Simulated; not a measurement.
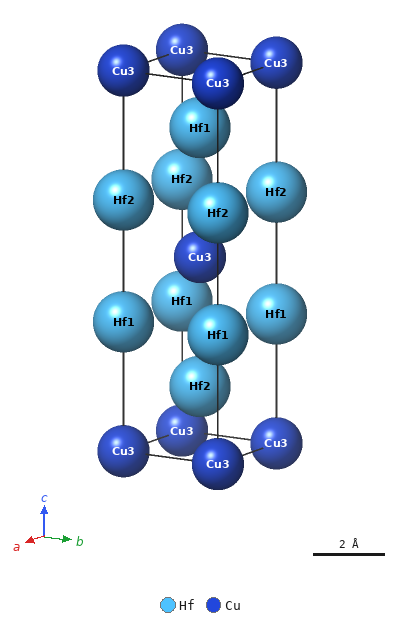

**Figure 1.** The structure (spheres-only view of the cell 2 times as large as that of the calculation, set on its symmetry axes, seen at an oblique angle; atoms are numbered from 1 in the order of the input).

Field-gradient calculation of Hf2Cu

System: Hf2Cu (3 atoms in the cell).
Method: DFT, r2SCAN, all-electron PAW with datasets made for the crystal, scalar-relativistic, no spin polarisation.

The structure derives from an entry of the Crystallography Open Database. It belongs to a series of runs on one base structure; here: shortest bond scaled by 1, crystal datasets. Figures and captions count atoms from 1; the log counts them from 0 in places.

**Output**
```
basis.fft_grid_basis auto: the FFT boxes are laid along the combinations [[1, 0, 1], [0, 1, 1], [0, 0, 1]] of the cell's own vectors, 3.170, 3.170 and 6.001 Å long. The dense box has 30×30×54 points. Along the cell's own vectors, as sized, it would have 54×54×54, 3.24 times as many. Of the 16 symmetry operations that the crystal satisfies within crystal.symmetry.tolerance (time reversal apart; of a slab, those that keep its plane) the dense box along the cell's own vectors carries 16, and the one as laid loses 12 of those. basis.fft_grid_basis: typed keeps the cell's own vectors: state it where this run's energies or levels are differenced outside the engine with another run's, or held beside a run that keeps those vectors.
hamiltonian.pseudopotentials.datasets: crystal makes datasets for this crystal and solves the spheres of its atoms anew in each pass: cutoff 400.0 eV, the density's 2800.0 eV; recipe b3f6f6f24ff4.33.16, for an error of 0.50 meV an atom under PBE, 1.5 meV for the cell; an energy difference from a run of another recipe may be off by several times the error for the cell, under r2SCAN by more, where some 0.1 meV an atom stays at smaller errors; Cu in spheres of 1.376 Å, 11 of its electrons in bands; Hf in spheres of 1.376 Å, 26 of its electrons in bands
band count auto-derived: 41 (N_el = 63.0; filled up to band 32; 38 by the electrons, moments and atoms)
Hf: output.efg is read without spin–orbit coupling, which moves field gradients at and beside such atoms by some per cent and up to a factor of two; PAW files take it under magnetization.noncollinear and magnetization.spin_orbit
Engine: dft, aarch64-unknown-linux-gnu
Pseudopotentials: kind: all_electron
Pseudopotential: Hf, paw, valence charge 26, recommended cutoff 400 eV (normal), crystal/all_electron/r2scan/scalar/gaussian/Hf, Koelling and Harmon's equation, gaussian nucleus
Pseudopotential: Cu, paw, valence charge 11, recommended cutoff 400 eV (normal), crystal/all_electron/r2scan/scalar/gaussian/Cu, Koelling and Harmon's equation, gaussian nucleus
Functional definition: r2SCAN
  parameter k0 = 0.174
  parameter k1 = 0.065
  parameter a1 = 4.9479
  exchange = r2scan_x(k0 = k0, k1 = k1, a1 = a1)
  correlation = r2scan_c
Crystal: 3 atoms, lattice volume = 55.921 Å³
Basis set: ecut = 400 eV, 1015 PW (Γ), FFT grids on a1+a3, a2+a3, a3, exchange–correlation on 90×90×162 points (27 copies of the dense FFT grid, shifted against one another)
Bands: 41, of which v1, the nominal top of the filled ones, is band 32 counted from 1 (31 counted from 0)
Symmetry: 16 space group operations
Space group: I4/mmm (ITA 139), of the structure as read, at distance tolerance 3.8e-5 Å
k-points: 196 of 2197
Non-local potential: Hf, projectors of the file, l = 0: 2, l = 1: 2, l = 2: 1, l = 3: 2
Non-local potential: Cu, projectors of the file, l = 0: 1, l = 1: 1, l = 2: 2
PAW form: soft (Blöchl's): semilocal exchange-correlation on the pseudo side does not see the compensation charge
PAW one-centre angular grid: Hf, 974 points (default); XC on its mesh's 1825 points in the sphere
PAW one-centre angular grid: Cu, 590 points (default); XC on its mesh's 1925 points in the sphere
Initial density: superposition of atomic densities (neutral atoms: chi_scale 0, normalization atom)
Initial wavefunctions: pseudopotential atomic-orbital guess
Functional: x = r2scan, c = r2scan; τ floored in thin density (d = 2e-4 eV/Å³)
iter 1 solved again at ethr=3.67e-2 eV; its pass at ethr=1.00e-1 eV (dr2=2.31e1 eV) is discarded
SCF iter   1: F=—  HF=-865633.830102 eV  |F-HF|=—  |Δ(HF+E_count)|=         —  Δρ=1.73e-1  dr2=2.50e1  dr2_τ=3.14e-2  ethr=3.67e-2  ⟨swp⟩=2.0  Hψ=38513  notcnv=0
preconditioner: auto → Kerker (q_TF=auto, 2.783 Å⁻¹)  [metal: Δε(μ)=0.017 eV  Ē_g=17.125 eV  σ=0.050 eV  W_gap=0.09  n_scr=20 (ndim 8)  ℏωp=38.1 eV  f_vac=0.000  D(μ)=1.63/eV (n_scr^D=12)]
SCF iter   2: F=—  HF=-865636.957218 eV  |F-HF|=—  |Δ(HF+E_count)|=    3.13e0  Δρ=1.02e-1  dr2=7.55e0  dr2_τ=5.89e-2  ethr=3.67e-2  ⟨swp⟩=3.1  Hψ=18666  notcnv=0
SCF iter   3: F=—  HF=-865648.300904 eV  |F-HF|=—  |Δ(HF+E_count)|=    1.13e1  Δρ=5.46e-1  dr2=2.72e2  dr2_τ=6.15e-1  ethr=1.20e-2  ⟨swp⟩=4.1  Hψ=21131  notcnv=0  defer=1  recentre
SCF iter   4: F=—  HF=-865633.853393 eV  |F-HF|=—  |Δ(HF+E_count)|=    1.44e1  Δρ=1.16e-1  dr2=1.10e1  dr2_τ=8.65e-2  ethr=1.20e-2  ⟨swp⟩=4.0  Hψ=21110  notcnv=0
SCF iter   5: F=—  HF=-865632.417237 eV  |F-HF|=—  |Δ(HF+E_count)|=    1.44e0  Δρ=8.07e-2  dr2=5.68e0  dr2_τ=1.13e-2  ethr=1.20e-2  ⟨swp⟩=2.8  Hψ=16268  notcnv=0  defer=26
SCF iter   6: F=—  HF=-865632.027249 eV  |F-HF|=—  |Δ(HF+E_count)|=   3.90e-1  Δρ=5.52e-2  dr2=2.73e0  dr2_τ=6.47e-3  ethr=9.02e-3  ⟨swp⟩=3.0  Hψ=16575  notcnv=0
SCF iter   7: F=—  HF=-865631.792331 eV  |F-HF|=—  |Δ(HF+E_count)|=   2.35e-1  Δρ=3.52e-2  dr2=1.15e0  dr2_τ=2.60e-3  ethr=4.34e-3  ⟨swp⟩=3.1  Hψ=16874  notcnv=0
SCF iter   8: F=—  HF=-865631.631427 eV  |F-HF|=—  |Δ(HF+E_count)|=   1.61e-1  Δρ=1.99e-2  dr2=4.13e-1  dr2_τ=1.33e-3  ethr=1.82e-3  ⟨swp⟩=3.1  Hψ=16479  notcnv=0  defer=5
SCF iter   9: F=—  HF=-865631.629828 eV  |F-HF|=—  |Δ(HF+E_count)|=   1.60e-3  Δρ=1.99e-2  dr2=3.94e-1  dr2_τ=9.32e-4  ethr=6.55e-4  ⟨swp⟩=2.5  Hψ=17954  notcnv=0  defer=30
iter 10 solved again at ethr=2.00e-5 eV; its pass at ethr=6.25e-4 eV (dr2=1.26e-2 eV) is discarded
SCF iter  10: F=—  HF=-865631.563323 eV  |F-HF|=—  |Δ(HF+E_count)|=   6.65e-2  Δρ=2.63e-3  dr2=1.20e-2  dr2_τ=6.93e-5  ethr=2.00e-5  ⟨swp⟩=2.6  Hψ=35002  notcnv=0  defer=22
SCF iter  11: F=—  HF=-865631.561736 eV  |F-HF|=—  |Δ(HF+E_count)|=   1.59e-3  Δρ=2.11e-3  dr2=1.89e-3  dr2_τ=3.02e-6  ethr=1.90e-5  ⟨swp⟩=3.1  Hψ=16418  notcnv=0
SCF iter  12: F=—  HF=-865631.561119 eV  |F-HF|=—  |Δ(HF+E_count)|=   6.17e-4  Δρ=1.17e-3  dr2=1.05e-3  dr2_τ=1.75e-6  ethr=3.01e-6  ⟨swp⟩=3.1  Hψ=16477  notcnv=0  defer=1
SCF iter  13: F=—  HF=-865631.561035 eV  |F-HF|=—  |Δ(HF+E_count)|=   8.40e-5  Δρ=1.45e-4  dr2=1.72e-5  dr2_τ=1.81e-7  ethr=1.67e-6  ⟨swp⟩=3.0  Hψ=15791  notcnv=0  defer=1
SCF iter  14: F=—  HF=-865631.560976 eV  |F-HF|=—  |Δ(HF+E_count)|=   5.93e-5  Δρ=5.63e-5  dr2=1.82e-6  dr2_τ=1.22e-7  ethr=2.73e-8  ⟨swp⟩=3.5  Hψ=18541  notcnv=0  defer=1
SCF iter  15: F=—  HF=-865631.560981 eV  |F-HF|=—  |Δ(HF+E_count)|=   5.14e-6  Δρ=2.59e-5  dr2=5.06e-7  dr2_τ=6.95e-10  ethr=2.89e-9  ⟨swp⟩=3.6  Hψ=16336  notcnv=0
SCF iter  16: F=—  HF=-865631.560982 eV  |F-HF|=—  |Δ(HF+E_count)|=   1.28e-6  Δρ=1.04e-5  dr2=9.87e-8  dr2_τ=3.65e-10  ethr=8.03e-10  ⟨swp⟩=3.8  Hψ=16042  notcnv=0  defer=1
SCF iter  17: F=-865631.560982 eV  HF=-865631.560982 eV  |F-HF|=3.28e-8  |Δ(HF+E_count)|=   4.09e-8  Δρ=6.48e-6  dr2=3.23e-8  dr2_τ=1.54e-11  ethr=1.57e-10  ⟨swp⟩=3.4  Hψ=16044  notcnv=0
SCF 1 converged in 17 iterations: F = -865631.560982 eV  dr2 = 3.23e-8
  Residual-converged pass: ⟨swp⟩=3.7  Hψ=15585  notcnv=0  max |occ|·‖R‖ = 6.4e-6 eV (tolerance 6.5e-6 eV)  dr2=3.03e-8  dr2_τ=1.41e-11  dr2_onsite=4.90e-8  max |Δocc| = 4.2e-9
  greatest PAW one-centre occupation: 1.001 electrons in one spin orbital (limit 2), on the Hf atom at site 0 (counted from 0), in its partial waves of l = 3
```

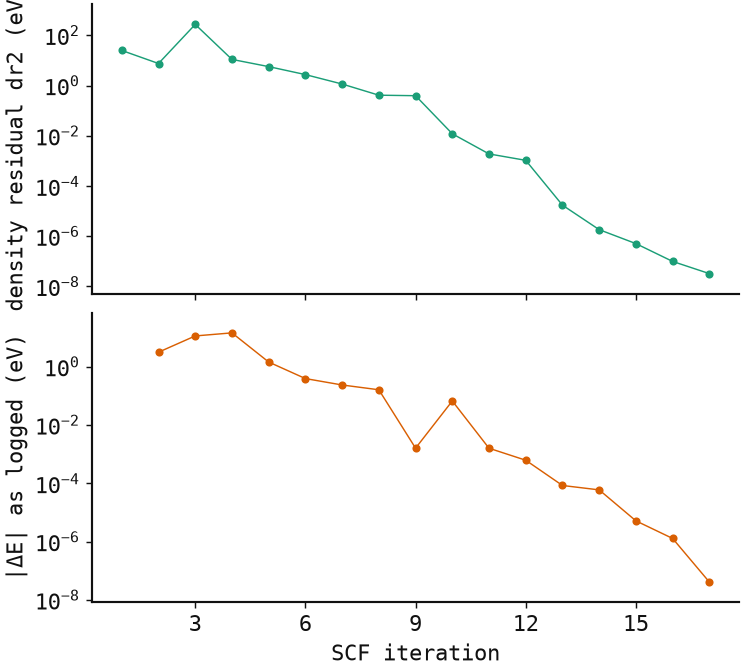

**Figure 2.** Convergence of the self-consistent field: density residual dr2 and size of the energy change against the SCF iteration. The residual comes down, with one marked jump up, by a factor of about 40, at step 3.

```
SCF converged after 17 iterations
Free energy (F): -865631.560982 eV
Harris-Foulkes:  -865631.560982 eV  (|F-HF|=3.28e-8)
Internal energy: -865631.549766 eV  (E = F + TS)
E sigma→0 (E₀):  -865631.555374 eV
Entropy (-TS):   -0.011216 eV (-3.739 meV/atom)
Past the cutoff: the bands carry plane waves up to 2.50 times it, of which those up to 1.5 times it add -0.000887 eV an atom, each by itself; the spheres take 0.000962 eV an atom off the energy for waves past 2.50 times it
Past the cutoffs: a stress includes 0.0093 GPa for waves and charges beyond them, in addition to the slope of what the spheres take
In the spheres:  the bands' charges fall short by 3.2e-6 e at most (sound up to 1e-3)
Fermi energy:    19.534571 eV
--- Per-component energies (eV) ---
  E_band       = 205.253588
  E_kinetic    = 560.545282
  E_local      = -8542.006351  (includes V_loc(G=0)·N_el)
  E_nonlocal   = -4512.124688
  E_hartree    = 4415.098845
  E_xc         = -188.596555
  E_vxc        = -275.838834  (∫ρ·V_xc dr)
  E_paw        = -882428.801911  (= ΣΔE_a)
  E_vpaw       = -31893.599378  (= ΣTr[D̂ρ^β])
  E_vtau       = 20.854875  (kinetic-family band-sum trace: ∫τ·v_τ [+ j·A + Jᵃ·Aᵃ] dr)
  E_ewald      = -10952.883406
  E_smearing   = -0.011216  (= −TS)
  E_closure    = 36017.219019  (closes the sum)
  Σ components = -865631.560982   (vs F -865631.560982, Δ=0.00e0)
  The terms above E_closure are by the made datasets' own strengths, without shells solved beside the bands.
--- Forces (eV/Å), atoms counted from 1 ---
  atom   1  Hf    -0.00000000     0.00000000     0.78864062
  atom   2  Hf     0.00000000    -0.00000000    -0.78864062
  atom   3  Cu     0.00000000     0.00000000    -0.00000000
  max |Σ_I F_I| component: 1.11e-16 eV/Å
--- Stress (GPa, compression-positive) ---
       -0.274037       0.000000      -0.000000
        0.000000      -0.274037       0.000000
       -0.000000       0.000000       0.554970
  P = ⅓ Tr σ = 0.0023 GPa (0.023 kbar)
--- PAW observables at the nuclei: V_zz in 10²¹ V/m², potentials from the cell's mean, atoms counted from 1 ---
  atom   1  Hf V_zz =    +1.262985   η = 0.0000   by run symmetry: allowed
            electrostatic potential = -14183.166475 V   contact ρ = 7510355.454179 e/Å³
  atom   2  Hf V_zz =    +1.262985   η = 0.0000   by run symmetry: allowed
            electrostatic potential = -14183.166475 V   contact ρ = 7510355.454179 e/Å³
  atom   3  Cu V_zz =    -4.416824   η = 0.0000   by run symmetry: allowed
            electrostatic potential = -3764.851864 V   contact ρ = 147421.377127 e/Å³
--- Band table (eV; the first three rows and the last of 196) ---
  k-point 0: bands = ["-44.0599", "-43.9726", "-12.3696", "-11.9541", "-11.9541", "-11.7586", "-11.6851", "-11.6851", "7.5004", "7.5211", "7.5211", "7.5242", "7.5361", "7.5415", "7.5440", "7.5440", "7.5597", "7.5684", "7.5684", "7.5835", "7.5835", "7.5891", "11.2920", "15.4651", "15.6111", "15.6268", "16.3532", "16.3532", "16.4950", "17.6687", "18.4170", "20.4842", "22.0413", "22.0413", "22.9597", "23.1577", "23.2692"]
  k-point 1: bands = ["-44.0549", "-43.9725", "-12.3613", "-11.9941", "-11.9819", "-11.7321", "-11.7191", "-11.7034", "7.5035", "7.5184", "7.5222", "7.5248", "7.5397", "7.5407", "7.5427", "7.5435", "7.5613", "7.5670", "7.5680", "7.5806", "7.5814", "7.5885", "11.5511", "15.5469", "15.6617", "15.7711", "16.3071", "16.4351", "16.4567", "17.8376", "18.3257", "20.4699", "21.5575", "21.9210", "22.0740", "23.2765", "23.3155"]
  k-point 2: bands = ["-44.0412", "-43.9722", "-12.3426", "-12.0629", "-12.0581", "-11.8062", "-11.7540", "-11.7000", "7.5121", "7.5167", "7.5245", "7.5258", "7.5368", "7.5406", "7.5422", "7.5461", "7.5651", "7.5662", "7.5675", "7.5729", "7.5765", "7.5855", "12.2857", "15.7577", "15.7680", "15.9769", "16.2104", "16.3359", "16.8783", "18.0853", "18.2420", "20.3652", "20.9983", "21.3842", "21.6977", "22.5696", "23.3782"]
  k-point 195: bands = ["-44.0551", "-43.9749", "-12.2923", "-12.0090", "-11.9528", "-11.8173", "-11.7026", "-11.6816", "7.4981", "7.5207", "7.5234", "7.5269", "7.5339", "7.5416", "7.5449", "7.5469", "7.5631", "7.5634", "7.5650", "7.5849", "7.5867", "7.5879", "12.8497", "13.3234", "15.3831", "15.5086", "16.3495", "16.3502", "16.4756", "18.0635", "18.6045", "20.4103", "21.1416", "21.2944", "23.0774", "23.7730", "24.7504"]
```

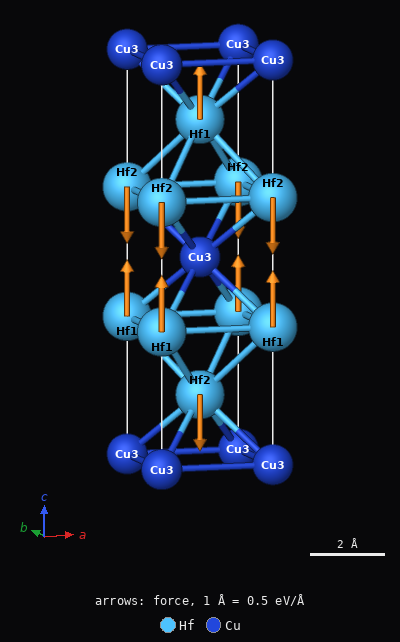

**Figure 3.** Forces on the atoms as orange arrows (ball-and-stick view of the cell 2 times as large as that of the calculation, set on its symmetry axes, seen slightly off an axis; atoms are numbered from 1 in the order of the input). The largest act on Hf1, Hf2 (0.79 eV/Å). The geometry is not a stationary point of this energy.

The run was set up as follows.

**The input**
```yaml
crystal:
  lattice:
    - [-1.58475, 1.58475, 5.56665]
    - [1.58475, -1.58475, 5.56665]
    - [1.58475, 1.58475, -5.56665]
  atoms:
    - { symbol: Hf, position: [0.34, 0.34, 0.0] }
    - { symbol: Hf, position: [0.66, 0.66, 0.0] }
    - { symbol: Cu, position: [0.0, 0.0, 0.0] }
kpoints:
  mp_grid: { grid: [13, 13, 13] }
scf:
  occupations: { method: fermi_dirac, width: 0.05 }
hamiltonian:
  xc: r2scan
  pseudopotentials: { kind: all_electron, datasets: crystal }
output:
  forces: true
  stress: true
  eigenvalues: true
  efg: { contact_densities: true }
```

Launched with:
```bash
dft run input.yaml --threads 1 --pin off --max-ram 3072MiB --backend cpu --events-out ev --progress --plain --runs-dir out
```

**Key numbers**

| quantity | value |
| --- | --- |
| outcome | converged |
| space group (tolerance 0.01 Å) | I4/mmm (139) |
| electrons in bands (core shells apart) | 63 |
| free energy | −865631.5610 eV |
| Fermi energy | 19.535 eV |
| pressure | 0.00 GPa |
| field gradient V_zz (10²¹ V/m²) | Hf 1.26, Hf 1.26, Cu −4.42 |
| largest force (length of the vector) | 0.789 eV/Å |
| hardware | 1 thread of Arm Neoverse V1, 24 GiB of memory available, shared host |
| wall time | 4.5 min |
| peak memory | 2.2 GiB |

**Notes**

Warnings of the run: the field gradients leave out spin–orbit coupling. Spin–orbit coupling is left out, which matters for Hf.
